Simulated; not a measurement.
# Run report: Al₅P₄, geometry relaxation (part 1 of 2)

Al₅P₄ (slab, 9 atoms in the cell), computed with DFT PBE, scalar-relativistic, plane waves, PAW, no spin polarisation.

The structure derives from an entry of the Crystallography Open Database. It belongs to a series of runs on one base structure; here: (1 0 0) slab, atoms relaxed.

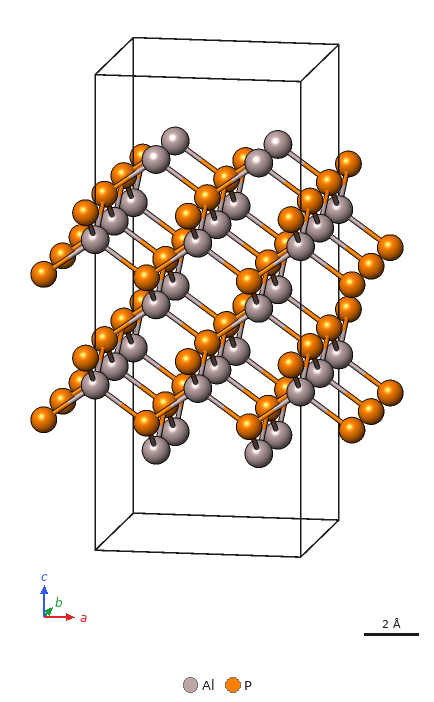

*The structure as given in the input (ball-and-stick view of the 2 × 2 repeat of the cell, with the vacuum cut short, seen slightly off an axis; bonded neighbours outside the cell are drawn too). An atom can appear more than once, as a periodic image.*

Near neighbours in the periodic cell (some may lie outside the picture): Al has 2 P at 2.38 Å; P has 4 Al at 2.38 Å; Al has 4 P at 2.38 Å.

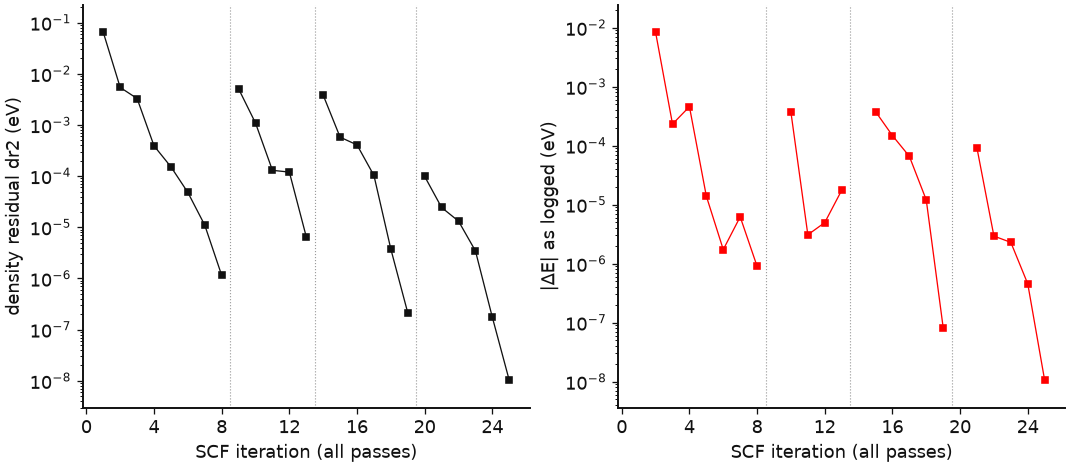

*Convergence of the self-consistent field: density residual dr2 and size of the energy change against the SCF iteration. The dotted lines part the SCF passes of the relaxation: geometry steps, rejected trials and re-solves on a re-selected basis.*

The passes take 8, 5, 6 and 6 iterations.

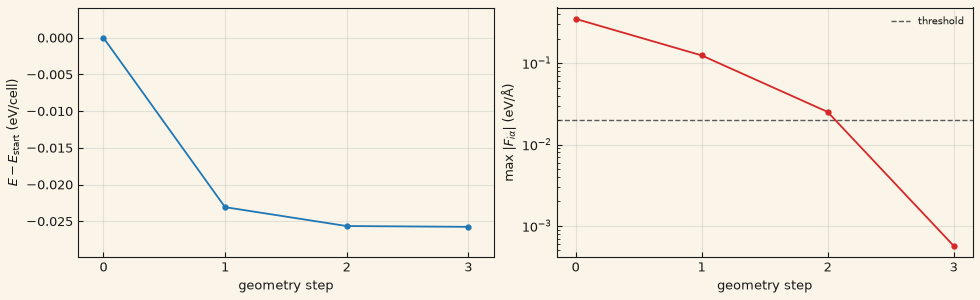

*Progress of the relaxation, step by step (the first geometry is step 0 here and step 1 in the log).*

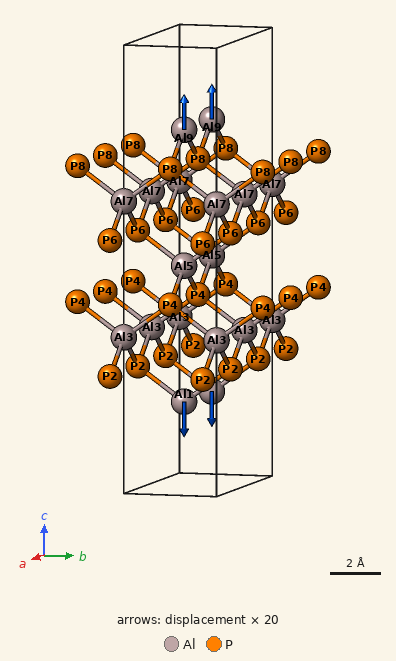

*The starting structure with the displacements as blue arrows, magnified 20 times (ball-and-stick view of the 2 × 1 repeat of the cell, with the vacuum cut short, with bonded neighbours outside it, seen slightly off an axis).*

The largest moves, 0.073 Å, are those of Al1 and Al9. Largest moves by element: Al 0.073 Å, P 0.006 Å. The lattice vectors keep their values. Distances before and after: Al1–P2 2.385 → 2.424 Å, Al7–P8 2.385 → 2.391 Å. Among the angles that change: P2–Al1–P2 109.5° → 106.9°, Al1–P2–Al1 109.5° → 106.9°. After 3 geometry steps the energy has fallen by 25.8 meV per cell of the calculation. The largest force component goes from 0.35 to 0.00057 eV/Å. (Atoms are counted from 1 in the order of the input.)

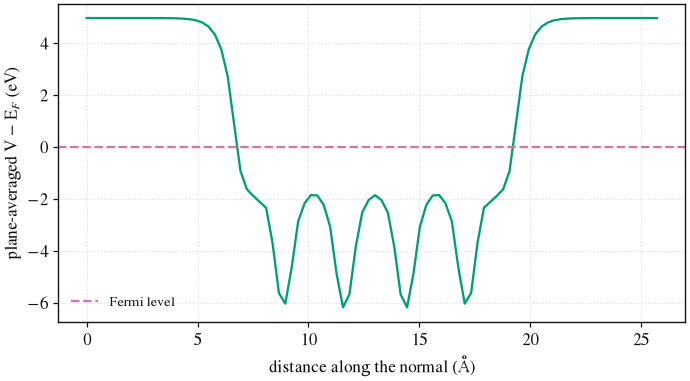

*Plane average of the electrostatic potential energy of an electron across the cell, from the Fermi level.*

The vacuum level lies 4.97 eV above the Fermi level.

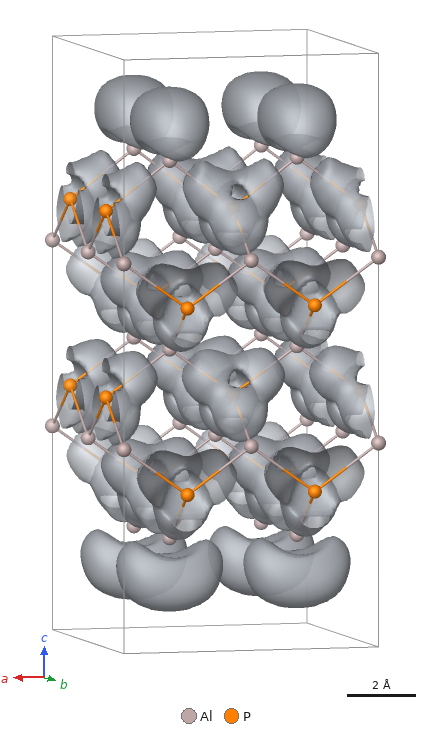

*Isosurface of the electron localisation function at 0.75 (grey), seen at an oblique angle. Core shells and regions of very low density are left out. Sticks mark near contacts.*

Values along some short contacts: Al–P (2.38 Å): the ELF peaks at about 0.95 between the atoms, which marks a shared electron pair. The plotted fields are those of the smooth pseudo-waves, so they aren't physical inside the PAW spheres.

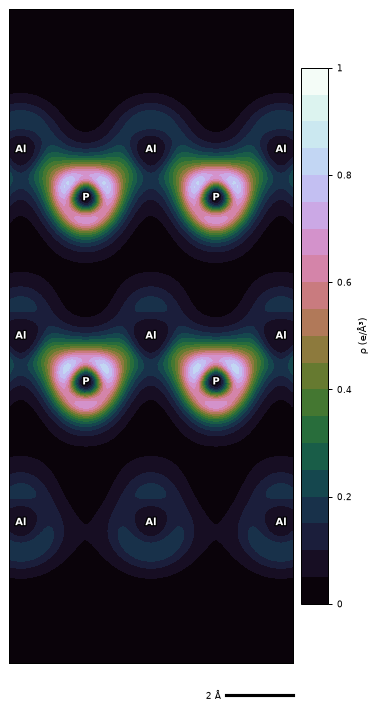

*Valence charge density (pseudo) on the (010) plane of the calculation cell, a cut from vacuum to vacuum.*

Atoms in the plane: Al and P. Al–P (2.38 Å): the density is about 0.51 e/Å³ at the midpoint. Al–P (2.42 Å): the density is about 0.47 e/Å³ at the midpoint. The density dies away to nearly zero in the vacuum.

The input that produced these results follows, with the program's output.

## The input
```yaml
crystal:
  lattice:
    - [3.8938964222, 0.0, 0.0]
    - [0.0, 3.8938964222, 0.0]
    - [0.0, 0.0, 26.0136022615]
  atoms:
    - { symbol: Al, position: [0.5, 0.5, 0.2883107047] }
    - { symbol: P, position: [0.5, 0.0, 0.3412330285] }
    - { symbol: Al, position: [0.0, 0.0, 0.3941553524] }
    - { symbol: P, position: [0.0, 0.5, 0.4470776762] }
    - { symbol: Al, position: [0.5, 0.5, 0.5] }
    - { symbol: P, position: [0.5, 0.0, 0.5529223238] }
    - { symbol: Al, position: [0.0, 0.0, 0.6058446476] }
    - { symbol: P, position: [0.0, 0.5, 0.6587669715] }
    - { symbol: Al, position: [0.5, 0.5, 0.7116892953] }
basis:
  ecutwfc: 420
kpoints:
  mp_grid: { grid: [7, 7, 1] }
hamiltonian:
  xc: pbe
scf:
  occupations: { method: gaussian, width: 0.05 }
output:
  forces: true
  eigenvalues: true
  write_density: true
  write_potential: true
  elf: true
  volumetric_format: npy
relax:
  adjacent_minimum: "off"
  f_tol: 0.02
  max_steps: 60
efield:
  axis: 3
  dipole_correction: true
  ramp_width: 0.04
```

Launched with:
```bash
dft run input.yaml --threads 1 --pin off --max-ram 2560MiB --backend cpu --events-out ev --progress --plain --runs-dir out
```

## What the program printed
```
Engine: dft, x86_64-unknown-linux-gnu
Pseudopotentials: kind: paw
Pseudopotential: Al, paw, valence charge 3, recommended cutoff 420 eV (normal), Al.paw
Pseudopotential: P, paw, valence charge 5, recommended cutoff 420 eV (normal), P.paw
Functional definition: PBE
  parameter kappa = 0.804
  parameter beta = 0.06672455060314922
  exchange = pbe_x(kappa = kappa, mu = beta*pi^2/3)
  correlation = pbe_c(beta = beta)
Crystal: 9 atoms, lattice volume = 394.429 Å³
Basis set: ecut = 420 eV, 7775 PW (Γ), exchange–correlation on 54×54×360 points (8 copies of the dense FFT grid, shifted against one another)
Bands: 27, of which v1, the nominal top of the filled ones, is band 18 counted from 1 (17 counted from 0)
Symmetry: 4 space group operations
k-points: 16 of 49
Non-local potential: Al, projectors of the file, l = 0: 2, l = 1: 2, l = 2: 1
Non-local potential: P, projectors of the file, l = 0: 2, l = 1: 2, l = 2: 2
PAW form: soft (Blöchl's): semilocal exchange-correlation on the pseudo side does not see the compensation charge
PAW one-centre angular grid: Al, 110 points (default); XC on 64 Gauss nodes
PAW one-centre angular grid: P, 110 points (default); XC on 64 Gauss nodes
Initial density: superposition of atomic densities (neutral atoms: chi_scale 0, normalization atom), corrected by the library's trained network
Initial wavefunctions: pseudopotential atomic-orbital guess
Functional: x = pbe(κ = 0.804, μ = 0.2195149727645171), c = pbe(β = 0.06672455060314922)
SCF iter   1: F=—  HF=-5711.477486 eV  |F-HF|=—  |Δ(HF+E_count)|=         —  Δρ=2.09e-3  dr2=6.47e-2  ethr=1.77e-3  p=0.000 e·Å  D=2.93e-14 V/Å  ΔV_dip=-0.00 eV  dr2_dipole=6.09e-6  V_vac-E_F(+/−)=4.73/4.73 eV  ⟨swp⟩=10.6  Hψ=3185  notcnv=0  defer=7
efield: sawtooth ramp at fractional position 0.9800 (placed from the atoms, in the widest stretch of the axis that holds none; the zero of the levels goes with the place), width 0.0400; the density the first Hamiltonian is built on has a dipole p = 0.000 e·Å; the dipole correction subtracts the counter field D = 2.93e-14 V/Å, which shifts the + side's vacuum level by -0.00 eV against the − side's; the planar-averaged density in the ramp window peaks in size at 4.4e-5 e/Å³
preconditioner: auto → LDOS  [insulator: Δε(μ)=0.095 eV  Ē_g=7.725 eV  σ=0.050 eV  W_gap=0.59  n_scr=42 (ndim 8)  ℏωp=11.1 eV  f_vac=0.415  D(μ)=6.12/eV (n_scr^D=24)  ε∞_Penn≈3.1  β→1.0]
SCF iter   2: F=—  HF=-5711.469161 eV  |F-HF|=—  |Δ(HF+E_count)|=   8.32e-3  Δρ=9.03e-4  dr2=5.42e-3  ethr=1.85e-4  p=-0.000 e·Å  D=-5.38e-5 V/Å  ΔV_dip=0.00 eV  dr2_dipole=4.86e-8  V_vac-E_F(+/−)=4.88/4.88 eV  ⟨swp⟩=3.4  Hψ=908  notcnv=0  defer=61
SCF iter   3: F=—  HF=-5711.469393 eV  |F-HF|=—  |Δ(HF+E_count)|=   2.32e-4  Δρ=4.46e-4  dr2=3.29e-3  ethr=1.55e-5  p=-0.000 e·Å  D=-3.20e-5 V/Å  ΔV_dip=0.00 eV  dr2_dipole=1.49e-6  V_vac-E_F(+/−)=4.89/4.89 eV  ⟨swp⟩=2.1  Hψ=637  notcnv=0  defer=61
SCF iter   4: F=—  HF=-5711.468935 eV  |F-HF|=—  |Δ(HF+E_count)|=   4.58e-4  Δρ=1.54e-4  dr2=3.91e-4  ethr=9.39e-6  p=-0.000 e·Å  D=-2.21e-5 V/Å  ΔV_dip=0.00 eV  dr2_dipole=2.68e-7  V_vac-E_F(+/−)=4.91/4.91 eV  ⟨swp⟩=2.2  Hψ=615  notcnv=0  defer=61
SCF iter   5: F=—  HF=-5711.468922 eV  |F-HF|=—  |Δ(HF+E_count)|=   1.39e-5  Δρ=6.22e-5  dr2=1.52e-4  ethr=1.12e-6  p=-0.000 e·Å  D=-1.50e-5 V/Å  ΔV_dip=0.00 eV  dr2_dipole=4.95e-8  V_vac-E_F(+/−)=4.92/4.92 eV  ⟨swp⟩=2.6  Hψ=655  notcnv=0  defer=61
SCF iter   6: F=—  HF=-5711.468920 eV  |F-HF|=—  |Δ(HF+E_count)|=   1.73e-6  Δρ=3.37e-5  dr2=4.80e-5  ethr=4.34e-7  p=-0.000 e·Å  D=-7.41e-6 V/Å  ΔV_dip=0.00 eV  dr2_dipole=2.82e-8  V_vac-E_F(+/−)=4.93/4.93 eV  ⟨swp⟩=2.2  Hψ=437  notcnv=0  defer=61
SCF iter   7: F=—  HF=-5711.468914 eV  |F-HF|=—  |Δ(HF+E_count)|=   6.21e-6  Δρ=1.71e-5  dr2=1.10e-5  ethr=1.37e-7  p=-0.000 e·Å  D=-1.24e-6 V/Å  ΔV_dip=0.00 eV  dr2_dipole=1.44e-12  V_vac-E_F(+/−)=4.94/4.94 eV  ⟨swp⟩=2.3  Hψ=462  notcnv=0  defer=61
SCF iter   8: F=-5711.468912 eV  HF=-5711.468913 eV  |F-HF|=7.35e-7  |Δ(HF+E_count)|=   9.00e-7  Δρ=7.50e-6  dr2=1.15e-6  ethr=2.86e-8  p=0.000 e·Å  D=1.33e-7 V/Å  ΔV_dip=-0.00 eV  dr2_dipole=8.25e-10  V_vac-E_F(+/−)=4.94/4.94 eV  ⟨swp⟩=21.1  Hψ=4402  notcnv=0
SCF 1 converged in 8 iterations: F = -5711.468912 eV  dr2 = 1.15e-6
  greatest PAW one-centre occupation: 0.785 electrons in one spin orbital (limit 2), on the P atom at site 7 (counted from 0), in its partial waves of l = 0
relax step   1: F+E_penalty+E_count = -5711.46891194 eV  Δ(F+E_penalty+E_count) = +0.000e0 eV  max|allowed force component| = 3.497e-1 eV/Å  Δτ_max = 0.0000 Å  (8 SCF iters, dr2 threshold 1.00e-5 eV, accepted)
Initial density: handed on by an earlier stage of this run
Initial wavefunctions: those handed on with the density
iter 1 solved again at ethr=1.44e-5 eV; its pass at ethr=3.10e-3 eV (dr2=5.02e-3 eV) is discarded
SCF iter   1: F=—  HF=-5711.492365 eV  |F-HF|=—  |Δ(HF+E_count)|=         —  Δρ=8.38e-4  dr2=5.09e-3  ethr=1.44e-5  p=0.000 e·Å  D=1.33e-7 V/Å  ΔV_dip=-0.00 eV  dr2_dipole=8.07e-10  V_vac-E_F(+/−)=4.96/4.96 eV  ⟨swp⟩=2.3  Hψ=1788  notcnv=0  defer=61
efield: sawtooth ramp at fractional position 0.9800 (handed on by an earlier solve), width 0.0400; the density the first Hamiltonian is built on has a dipole p = 0.000 e·Å; the dipole correction subtracts the counter field D = 1.33e-7 V/Å, which shifts the + side's vacuum level by -0.00 eV against the − side's; the planar-averaged density in the ramp window peaks in size at 5.6e-7 e/Å³
preconditioner: auto → LDOS  [insulator: Δε(μ)=0.076 eV  Ē_g=7.696 eV  σ=0.050 eV  W_gap=0.72  n_scr=42 (ndim 8)  ℏωp=11.1 eV  f_vac=0.406  D(μ)=3.37/eV (n_scr^D=10)  ε∞_Penn≈3.1  β→1.0]
SCF iter   2: F=—  HF=-5711.491998 eV  |F-HF|=—  |Δ(HF+E_count)|=   3.67e-4  Δρ=2.16e-4  dr2=1.09e-3  ethr=1.44e-5  p=0.000 e·Å  D=2.04e-7 V/Å  ΔV_dip=-0.00 eV  dr2_dipole=4.13e-11  V_vac-E_F(+/−)=4.96/4.96 eV  ⟨swp⟩=2.1  Hψ=435  notcnv=0  defer=61
SCF iter   3: F=—  HF=-5711.492001 eV  |F-HF|=—  |Δ(HF+E_count)|=   3.08e-6  Δρ=1.01e-4  dr2=1.30e-4  ethr=3.10e-6  p=0.000 e·Å  D=1.02e-7 V/Å  ΔV_dip=-0.00 eV  dr2_dipole=4.77e-11  V_vac-E_F(+/−)=4.96/4.96 eV  ⟨swp⟩=2.5  Hψ=527  notcnv=0  defer=61
SCF iter   4: F=—  HF=-5711.492006 eV  |F-HF|=—  |Δ(HF+E_count)|=   4.96e-6  Δρ=6.98e-5  dr2=1.20e-4  ethr=3.72e-7  p=0.000 e·Å  D=7.07e-8 V/Å  ΔV_dip=-0.00 eV  dr2_dipole=3.87e-11  V_vac-E_F(+/−)=4.96/4.96 eV  ⟨swp⟩=2.2  Hψ=617  notcnv=0  defer=61
SCF iter   5: F=-5711.491984 eV  HF=-5711.491988 eV  |F-HF|=4.14e-6  |Δ(HF+E_count)|=   1.75e-5  Δρ=2.06e-5  dr2=6.52e-6  ethr=2.18e-8  p=0.000 e·Å  D=2.37e-8 V/Å  ΔV_dip=-0.00 eV  dr2_dipole=6.69e-12  V_vac-E_F(+/−)=4.96/4.96 eV  ⟨swp⟩=20.3  Hψ=4940  notcnv=0
SCF 2 converged in 5 iterations: F = -5711.491984 eV  dr2 = 6.52e-6
relax step   2: F+E_penalty+E_count = -5711.49198409 eV  Δ(F+E_penalty+E_count) = -2.307e-2 eV  max|allowed force component| = 1.244e-1 eV/Å  Δτ_max = 0.0546 Å  (5 SCF iters, dr2 threshold 7.64e-6 eV, accepted)
```

The PBE relaxation behind this (9 atoms in its input) took 2.1 min (wall time) on one thread of Intel Xeon at 2.5 GHz (Skylake/Cascade Lake), with a peak memory of 0.56 GiB. The host was shared, and the program was a development build.
